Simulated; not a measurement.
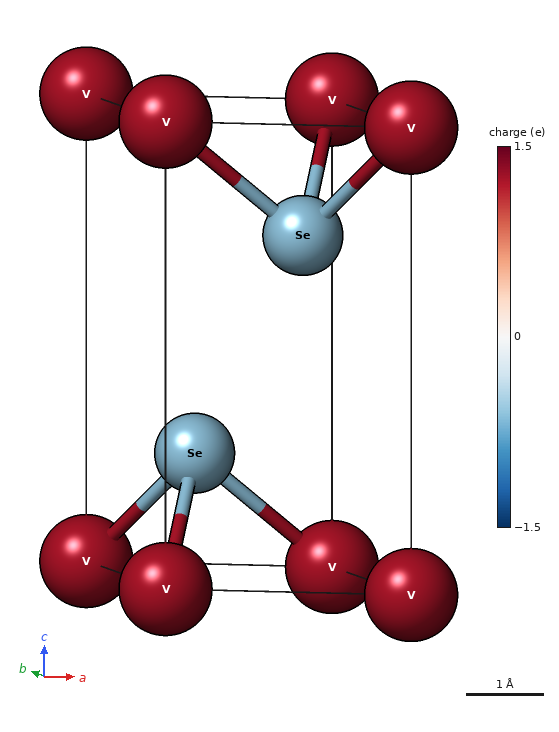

The figure gives a ball-and-stick picture of the atoms, viewed slightly off an axis. The parallelepiped is the simulation cell. The atoms of this VSe₂ cell are coloured by their Bader charge.

Computational set-up: DFT PBEsol, scalar-relativistic, plane waves, PAW, E_cut = 420 eV, a 12×12×8 k-point grid, Gaussian smearing of 0.1 eV, collinear spins. The state is ferromagnetic.

### Describe the charge distribution among the elements.

Most positive: V; most negative: Se. Charges: about V +1.2 e; Se -0.6 e.

The cell started as a structure as deposited in the Crystallography Open Database. Earlier steps of the study, as a rule a relaxation of our own, may have changed the cell and positions, so they can lie some per cent off the listed ones. The program was used for an electronic-structure calculation on it.

Run time: the run behind this (3 atoms in its input, 2 SCF iterations) took 3.3 min on one thread of Intel Xeon at 2.5 GHz (Skylake/Cascade Lake), with a peak memory of 0.81 GiB. The host was shared, and the program was a development build.
